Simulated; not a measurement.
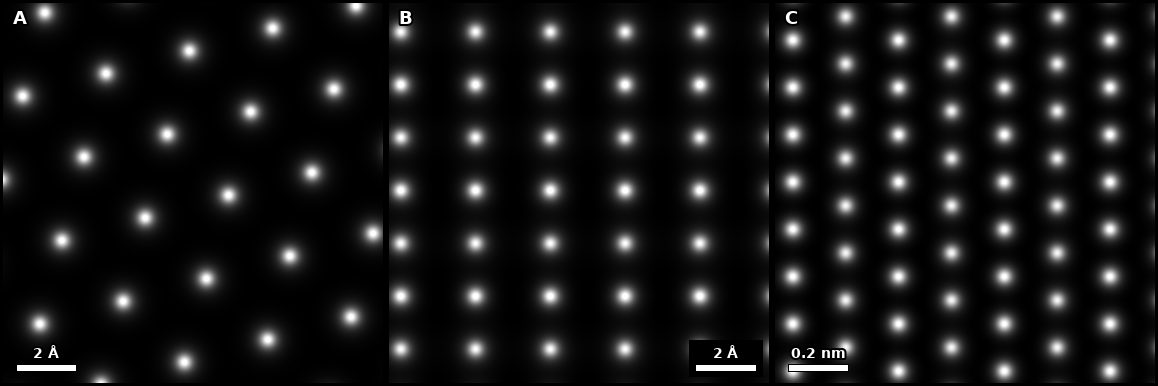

Three views of LuHg (Pm-3m, No. 221) along different zone axes. Computed as the sum of neutral-atom potentials (tabulated electron scattering factors, B = 0.5 Å²) projected along the beam and smoothed by 0.25 Å; brighter is more positive. Structure: the geometry relaxed with DFT, PAW plane waves, r2scan.

```cif
data_structure
_symmetry_space_group_name_H-M 'Pm-3m'
_symmetry_Int_Tables_number 221
_cell_length_a 3.6176
_cell_length_b 3.6176
_cell_length_c 3.6176
_cell_angle_alpha 90.000
_cell_angle_beta 90.000
_cell_angle_gamma 90.000
_cell_volume 47.34
loop_
_atom_site_label
_atom_site_type_symbol
_atom_site_symmetry_multiplicity
_atom_site_Wyckoff_symbol
_atom_site_fract_x
_atom_site_fract_y
_atom_site_fract_z
_atom_site_occupancy
Hg1 Hg 1 a 0.00000 0.00000 0.00000 1
Lu1 Lu 1 b 0.50000 0.50000 0.50000 1
```

Q: Match the panels to the zone axes [110], [111] and [210].

A is [111]: projected cell 2.95 × 2.95 Å, 120°, plane group p6mm. B is [110]: projected cell 2.56 × 3.62 Å, 90°, plane group p2mm. C is [210]: projected cell 1.62 × 3.62 Å, 90°, plane group p2mm.

The run behind this (2 atoms in its input) needed 9.5 s (wall time) on 2 threads of Intel Xeon 6975P-C (Granite Rapids). Command: `dft run input.yaml --threads 2 --pin off --max-ram 3584MiB --backend cpu --events-out ev --progress --plain --runs-dir out`. The host was shared with other jobs. The program was a development build.
